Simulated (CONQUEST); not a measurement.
## Energy of ZrTiN$_{2}$ along an even scaling of the cell

System: ZrTiN$_{2}$ (P4/mmm, 4 atoms in the cell).
Method: Kohn-Sham DFT of a periodic cell, PBE, PseudoDojo NC PBE, no spin polarisation (CONQUEST 1.3).

The 7 runs differ only in the geometry, by an even scaling of the cell at fixed fractional positions. The structure derives from a Materials Project entry.

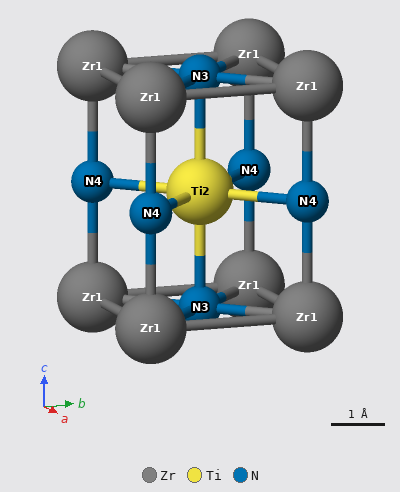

Figure 1. The structure of run 4 (ball-and-stick view of the cell of the calculation, seen slightly off an axis; atoms are numbered from 1 in the order of the input).

### Input of run 4
```
IO.Title ZrTiN2
IO.Coordinates coords.dat
IO.FractionalAtomicCoords T
IO.Iprint 2
IO.Iprint_init 1
General.NumberOfSpecies 3
General.PseudopotentialType hamann
AtomMove.TypeOfRun static
AtomMove.FullStress T
Grid.PointsAlongX 36
Grid.PointsAlongY 36
Grid.PointsAlongZ 48
DM.SolutionMethod diagon
Diag.MPMesh T
Diag.GammaCentred T
Diag.MPMeshX 8
Diag.MPMeshY 8
Diag.MPMeshZ 6
Diag.kT 0.00183747
minE.SCTolerance 1e-6
SC.MaxIters 100
IO.AtomChargeOutput T
%block ChemicalSpeciesLabel
1 91.220 Zr
2 47.880 Ti
3 14.010 N
%endblock
```

Command:
```bash
Conquest
```

Lattice vectors (Å) and fractional positions of run 4:
```
   3.158743    0.000000    0.000000
   0.000000    3.158743    0.000000
   0.000000    0.000000    4.459663
Zr  0.000000  0.000000  0.000000
Ti  0.500000  0.500000  0.500000
N   0.500000  0.500000  0.000000
N   0.000000  0.000000  0.500000
```

Run 3 has the same physical settings and fractional positions; its lattice vectors (Å) are:
```
   3.137543    0.000000    0.000000
   0.000000    3.137543    0.000000
   0.000000    0.000000    4.429731
```

### Results, with one run withheld

```tsv
run	volume per atom (Å³)	free energy per atom, from the lowest run given (meV)	pressure (GPa)
1	10.457	31.55	17.04
2	10.679	12.78	10.19
3	10.902	?	?
4	11.124	0.00	−0.69
5	11.347	5.00	−6.06
6	11.569	16.24	−9.87
7	11.792	32.31	−13.62
```

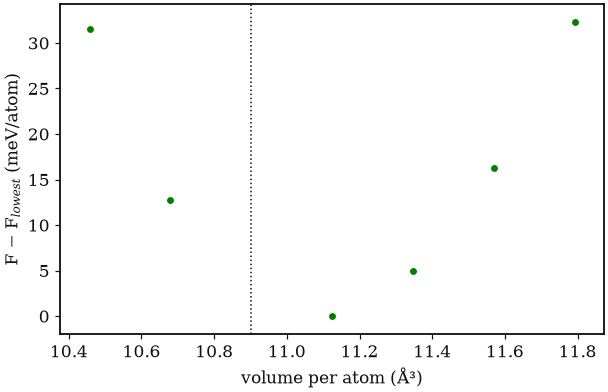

Figure 2. Free energy per atom of the runs given; the dotted line marks run 3.

Fit the runs given and predict run 3.

A cubic polynomial in V^(−2/3) (the Birch–Murnaghan form), fitted to the 6 runs given, misses them by at most 0.27 meV per atom. With x = V^(−2/3) − 0.20043 Å⁻², it reads F = 0.39063 − 774.02 x + 4.902e+05 x² + 1.4528e+06 x³ (meV per atom). At run 3 it gives 2.43 meV per atom, and the run itself gives 2.75. The slope of the fit gives a pressure −dF/dV of 4.32 GPa there, and the run prints 4.58 GPa. The two needn't agree exactly: the fit is approximate, and the printed stress carries an error of its own. The fit has its minimum at 11.079 Å³ per atom, where V d²F/dV² gives 257 GPa. Cell shape and fractional positions are held, so this is the stiffness under even scaling; the relaxed bulk modulus wasn't computed.

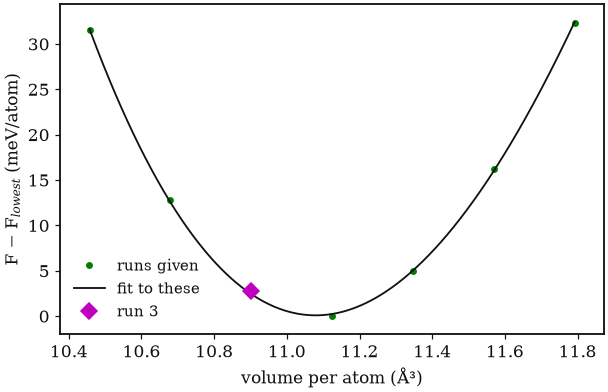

Figure 3. The fit and the withheld run.

### Some lines of the output (run 3)
```
[...]
          DFT Total Energy                 :      -130.934061643726977 Ha
          Free Energy (E-TS)               :      -130.937703953842032 Ha
          DFT Total Energy                 :      -130.936428406720154 Ha
          Free Energy (E-TS)               :      -130.937614802303614 Ha
          DFT Total Energy                 :      -130.936841166471027 Ha
          Free Energy (E-TS)               :      -130.937612796519971 Ha
          DFT Total Energy                 :      -130.936850116616853 Ha
          Free Energy (E-TS)               :      -130.937612805540425 Ha
          DFT Total Energy                 :      -130.936850214152457 Ha
          Free Energy (E-TS)               :      -130.937613227429068 Ha
          DFT Total Energy                 :      -130.936850615361948 Ha
      | Free Energy as E-TS      =      -130.937613227429068 Ha
      |* DFT total energy        =      -130.936850615361948 Ha
    force: Average pressure:      4.58322435 GPa
```

Notes: With a small basis of atomic orbitals these values can differ much from converged plane-wave results.

Cost: 7 timed runs behind this (PBE equation of state) took 2.6 to 2.8 min of wall time each (median 2.6 min), on one thread of AMD EPYC 9R45 (Zen 5). The hosts were shared with other jobs, which can slow a run.
